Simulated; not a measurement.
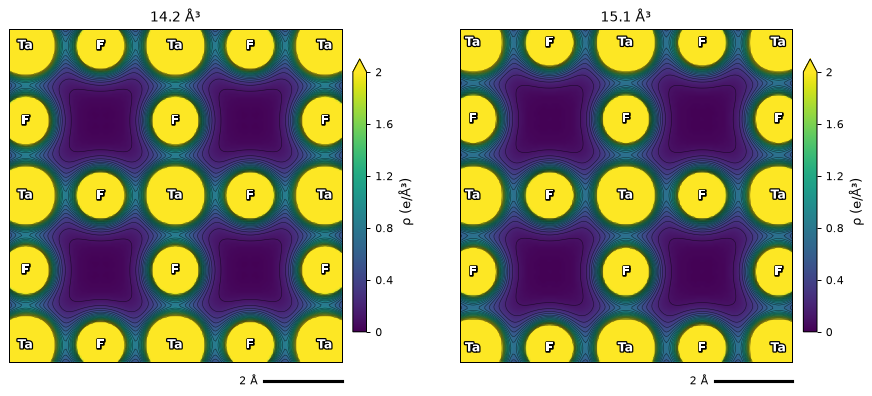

TaF$_{3}$. The valence pseudo-density of cells scaled evenly to different volumes (given per atom above each panel), on the (010) plane of each (indices in the axes of the cell below), at one length scale and on one colour scale.

These are results of DFT, LDA, PAW with the program's default frozen-core files, scalar-relativistic, not measurements.

In a PAW calculation such maps are meaningful between the atoms, not at the nuclei.

The largest cell:

```xyz
4
Lattice="3.9270 0.0000 0.0000 0.0000 3.9270 0.0000 0.0000 0.0000 3.9270" Properties=species:S:1:pos:R:3 pbc="T T T"
Ta    0.0000    0.0000    0.0000
F     1.9635    0.0000    0.0000
F     0.0000    1.9635    0.0000
F     0.0000    0.0000    1.9635
```

| volume (Å³/atom) | Ta–F contact in the plane (Å) | ρ at its midpoint (e/Å³) | pressure (GPa) | 
| --- | --- | --- | --- |
| 14.25 | 1.924 | 0.871 | 24.1 | 
| 14.70 | 1.944 | ? | ? | 
| 15.14 | 1.964 | 0.776 | 12.0 | 

**What values belong in the row with question marks?**

Over the known rows ln ρ falls by 2.89 per Å of Ta–F distance (the line through the two), which gives 0.822 e/Å³ at 1.944 Å; the calculation gives 0.822 e/Å³. For the pressure, a straight line in volume between the neighbouring rows gives 18.0 GPa; the calculation gives 17.5, lower because pressure rises ever faster on compression.

Cost: 3 timed runs behind this (inputs of 4 atoms) needed 3.5 to 3.8 s of wall time each, on one thread of Arm Neoverse V2. Launch command: `dft run input.yaml --threads 1 --pin off --max-ram 4096MiB --backend cpu --events-out ev --progress --plain --runs-dir out`. The hosts were shared with other jobs. The program was a development build.
